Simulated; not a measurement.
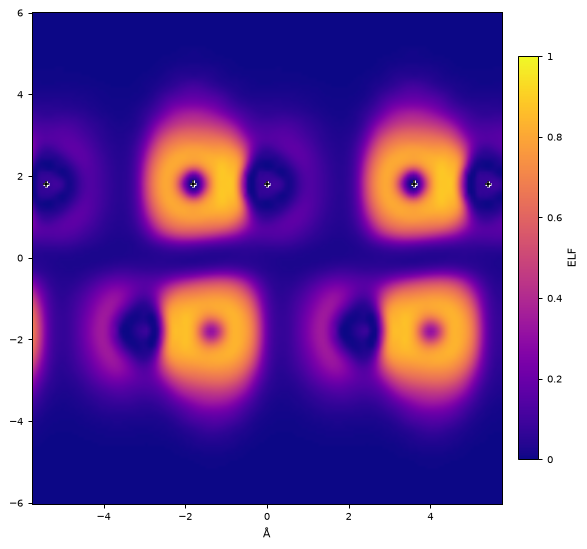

The electron localisation function on a plane through atoms (crosses mark nuclei in the plane).

Theory: DFT PBE+D3(BJ), scalar-relativistic, plane waves, PAW.

Candidates:
A. ZrBrN (slab), a = 3.63 Å, b = 3.63 Å, c = 30.64 Å, α = 90.00°, β = 90.00°, γ = 120.00°. 
B. AlN (slab), a = 3.12 Å, b = 3.12 Å, c = 17.50 Å, α = 90.00°, β = 90.00°, γ = 120.00°. 

**Which candidate gave the map?**

Candidate B: AlN on the (110) plane of the calculation cell, a cut from vacuum to vacuum, which holds Al and N. Al–N (1.80 Å): the ELF peaks at about 0.90 between the atoms (a polar covalent bond).

Cost: of two timed runs behind this, the shorter needed 63 s of wall time and the longer 82 s, on one thread of Intel Xeon Platinum 8259CL (Skylake/Cascade Lake) or Intel Xeon Platinum 8375C (Ice Lake). Shared hosts; development build.
